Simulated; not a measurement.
## Ni$_{3}$Pt: 7 runs along one coordinate

System: Ni$_{3}$Pt (4 atoms in the cell).
Method: Kohn-Sham DFT of a periodic cell, PBEsol, all-electron LAPW, scalar-relativistic, spin-polarised.

The 7 runs differ only in the geometry, by an even scaling of the cell at fixed fractional positions. The structure derives from a Materials Project entry.

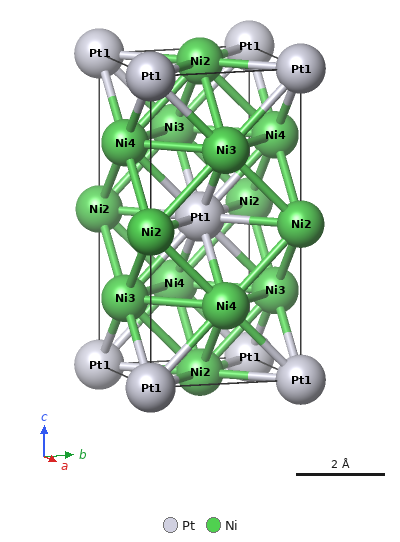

Figure 1. The structure of run 4 (ball-and-stick view of the cell 2 times as large as that of the calculation, set on its symmetry axes, seen slightly off an axis; atoms are numbered from 1 in the order of the input).

**Input of run 4**
```yaml
crystal:
  lattice:
    - [-1.81486819, 1.81486819, 3.6033856]
    - [1.81486819, -1.81486819, 3.6033856]
    - [1.81486819, 1.81486819, -3.6033856]
  atoms:
    - { symbol: Pt, position: [0.0, 0.0, 0.0] }
    - { symbol: Ni, position: [0.5, 0.5, 0.0], spin: 1.0 }
    - { symbol: Ni, position: [0.25, 0.75, 0.5], spin: 1.0 }
    - { symbol: Ni, position: [0.75, 0.25, 0.5], spin: 1.0 }
kpoints:
  mp_grid: { grid: [10, 10, 10] }
scf:
  occupations: { method: fermi_dirac, width: 0.05 }
hamiltonian:
  xc: pbesol
  pseudopotentials: { kind: all_electron, lapw: { basis_error: 0.001 } }
magnetization:
  spin_polarized: true
output:
  forces: true
  stress: true
  eigenvalues: true
```

Command:
```bash
dft run input.yaml --threads 4 --pin off --max-ram 12288MiB --backend cpu --events-out ev --progress --plain --runs-dir out
```

Run 2 differs from it as follows:
```diff
-    - [-1.81486819, 1.81486819, 3.6033856]
-    - [1.81486819, -1.81486819, 3.6033856]
-    - [1.81486819, 1.81486819, -3.6033856]
+    - [-1.7903399374, 1.7903399374, 3.5546852301]
+    - [1.7903399374, -1.7903399374, 3.5546852301]
+    - [1.7903399374, 1.7903399374, -3.5546852301]
```

**Results, with one run withheld**

| run | volume per atom (Å³) | free energy per atom, from the lowest run given (meV) | pressure (GPa) |
| --- | --- | --- | --- |
| 1 | 11.157 | 17.40 | 11.69 |
| 2 | 11.394 | ? | ? |
| 3 | 11.631 | 0.00 | 0.51 |
| 4 | 11.869 | 2.77 | −4.15 |
| 5 | 12.106 | 12.03 | −8.27 |
| 6 | 12.343 | 27.04 | −11.91 |
| 7 | 12.581 | 47.12 | −15.12 |

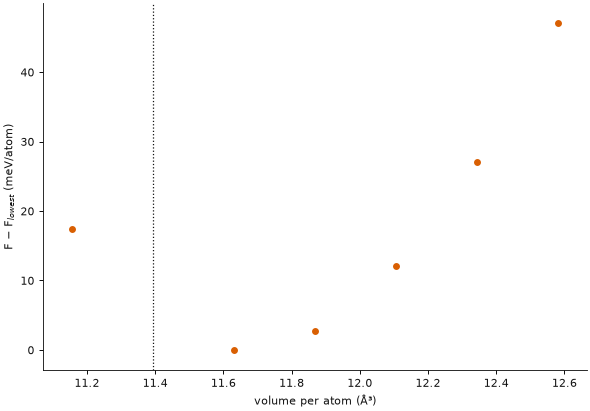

Figure 2. Free energy per atom of the runs given; the dotted line marks run 2.

Fit the runs given and predict run 2.

A cubic polynomial in V^(−2/3) (the Birch–Murnaghan form), fitted to the 6 runs given, misses them by at most 0.02 meV per atom. With x = V^(−2/3) − 0.19151 Å⁻², it reads F = 4.6442 − 3096.2 x + 5.0612e+05 x² + 1.4684e+06 x³ (meV per atom). At run 2 it gives 4.55 meV per atom, and the run itself gives 4.56. The slope of the fit gives a pressure −dF/dV of 5.77 GPa there, and the run prints 5.76 GPa. The fit has its minimum at 11.655 Å³ per atom, where V d²F/dV² gives 240 GPa. Cell shape and fractional positions are held, so this is the stiffness under even scaling; the relaxed bulk modulus wasn't computed.

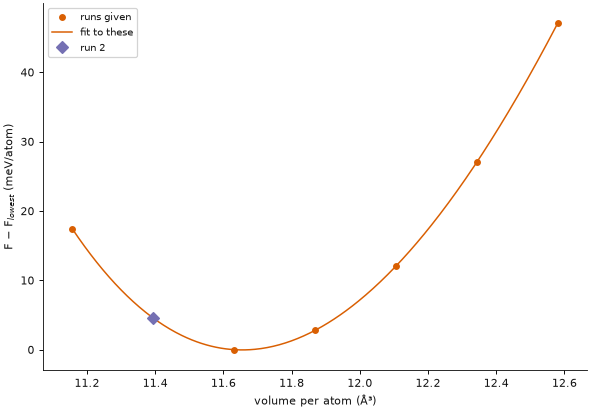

Figure 3. The fit and the withheld run.

**Output, shortened to warnings, some set-up lines, iterations and results (run 2)**
```
Basis set: ecut = 318.93316360976377 eV, 599 PW (Γ), FFT grids on a1+a3, a2+a3, a3, exchange–correlation at level 2
Symmetry: 16 space group operations
k-points: 102 of 1000
Initial density: superposition of atomic densities (chi_scale 0.1, normalization cell)
[...]
SCF iter   1: F=—  HF=-624865.363619 eV  |F-HF|=—  |Δ(HF+E_count)|=         —  Δρ=7.75e-2 (↑4.42e-2 ↓7.75e-2)  dr2=1.03e1  dr2_m=3.99e-1  M=1.110 μB ∫|m|=1.156 μB  β_m=0.30  …
SCF iter   2: F=—  HF=-624863.067790 eV  |F-HF|=—  |Δ(HF+E_count)|=    2.30e0  Δρ=8.78e-3 (↑8.78e-3 ↓5.96e-3)  dr2=3.11e-2  dr2_m=1.11e-2  M=2.394 μB ∫|m|=2.513 μB  β_m=0.28  …
SCF iter   3: F=—  HF=-624862.826978 eV  |F-HF|=—  |Δ(HF+E_count)|=         —  Δρ=1.78e-2 (↑5.09e-3 ↓1.78e-2)  dr2=3.43e-1  dr2_m=3.37e-2  M=2.095 μB ∫|m|=2.217 μB  β_m=0.37  …
SCF iter   4: F=—  HF=-624862.813263 eV  |F-HF|=—  |Δ(HF+E_count)|=   1.37e-2  Δρ=9.61e-3 (↑3.12e-3 ↓9.61e-3)  dr2=1.29e-1  dr2_m=7.07e-3  M=2.179 μB ∫|m|=2.337 μB  β_m=0.42  …
SCF iter   5: F=—  HF=-624862.792222 eV  |F-HF|=—  |Δ(HF+E_count)|=         —  Δρ=2.38e-3 (↑2.38e-3 ↓2.38e-3)  dr2=1.60e-2  dr2_m=4.58e-4  M=2.258 μB ∫|m|=2.461 μB  β_m=0.42  …
[... 8 lines ...]
SCF iter  14: F=—  HF=-624862.790919 eV  |F-HF|=—  |Δ(HF+E_count)|=   2.92e-8  Δρ=2.82e-6 (↑1.96e-6 ↓2.82e-6)  dr2=1.77e-8  dr2_m=4.22e-10  M=2.299 μB ∫|m|=2.531 μB  β_m=0.80 …
SCF iter  15: F=—  HF=-624862.790919 eV  |F-HF|=—  |Δ(HF+E_count)|=   2.89e-8  Δρ=1.22e-6 (↑8.26e-7 ↓1.22e-6)  dr2=1.62e-9  dr2_m=1.30e-10  M=2.299 μB ∫|m|=2.531 μB  β_m=0.89 …
SCF iter  16: F=—  HF=-624862.790919 eV  |F-HF|=—  |Δ(HF+E_count)|=  8.15e-10  Δρ=1.42e-6 (↑5.65e-7 ↓1.42e-6)  dr2=3.32e-9  dr2_m=1.03e-10  M=2.299 μB ∫|m|=2.531 μB  β_m=0.89 …
SCF iter  17: F=-624862.790919 eV  HF=-624862.790919 eV  |F-HF|=7.14e-8  |Δ(HF+E_count)|=   2.68e-9  Δρ=3.43e-6 (↑9.30e-7 ↓3.43e-6)  dr2=1.54e-8  dr2_m=6.89e-10  M=2.299 μB …
SCF 1 converged in 17 iterations: F = -624862.790919 eV  dr2 = 1.54e-8
SCF converged after 17 iterations
Magnetization: 2.2994 μB (49.1497 up, 46.8503 down)
Absolute magnetization: 2.5309 μB (∫|ρ↑−ρ↓|)
Spin contamination: 0.0192 ħ² per cell (⟨S²⟩ above its minimum at these occupations)
Per-site moments (μB) at R_I (Å): [(0.37647464181580403, 1.2928611858496235), (0.6343823953928638, 1.2298880432756905), (0.6824499242673419, 1.2298880432756905), (0.6824499242673419, 1.2298880432756905)]
Free energy (F): -624862.790919 eV
Harris-Foulkes:  -624862.790919 eV  (|F-HF|=7.14e-8)
Internal energy: -624862.743972 eV  (E = F + TS)
E sigma→0 (E₀):  -624862.767446 eV
Entropy (-TS):   -0.046947 eV (-11.737 meV/atom)
Fermi energy:    22.768388 eV
--- Per-component energies (eV) ---
  E_band       = -4179.662721
  E_kinetic    = 694701.701876
  E_xc         = -14641.585639
  E_electrostatic = -1304922.860209  (all electrons and nuclei)
  E_smearing   = -0.046947  (= −TS)
  E_closure    = 0.000000  (closes the sum)
  E_atoms      = -624832.218081  (free atoms, spherical and without spin; not in F)
  Σ components = -624862.790919   (vs F -624862.790919, Δ=0.00e0)
  Basis errors (estimates in eV, not in F): energy 2.6e-4 per atom: plane waves 2.1e-4 (1.1e-4 summed), levels above the bands 1.5e-123, relativity 3.1e-8, radial functions 5.0e-5, core shells 9.0e-7; eigenvalues (radial functions only) 9.4e-7; not estimated: angular momenta, meshes, grids; target …
--- Forces (eV/Å), atoms counted from 1 ---
  atom   1  Pt    -0.00000000     0.00000000     0.00000000
  atom   2  Ni    -0.00000000     0.00000000     0.00000000
  atom   3  Ni     0.00000000    -0.00000000     0.00000000
  atom   4  Ni    -0.00000000     0.00000000     0.00000000
  max |Σ_I F_I| component: 6.94e-18 eV/Å
--- Stress (GPa, compression-positive) ---
        5.576301       0.000000       0.000000
        0.000000       5.576301       0.000000
        0.000000       0.000000       6.133237
  P = ⅓ Tr σ = 5.7619 GPa (57.619 kbar)
```

Notes: Spin–orbit coupling is left out, which matters for Pt.

Time and hardware: 7 timed runs behind this (PBEsol single point; inputs of 4 atoms) needed 1.7 to 1.9 min of wall time each (median 1.8 min), on 4 threads of Arm Neoverse V1. The hosts were shared with other jobs. The program was a development build.
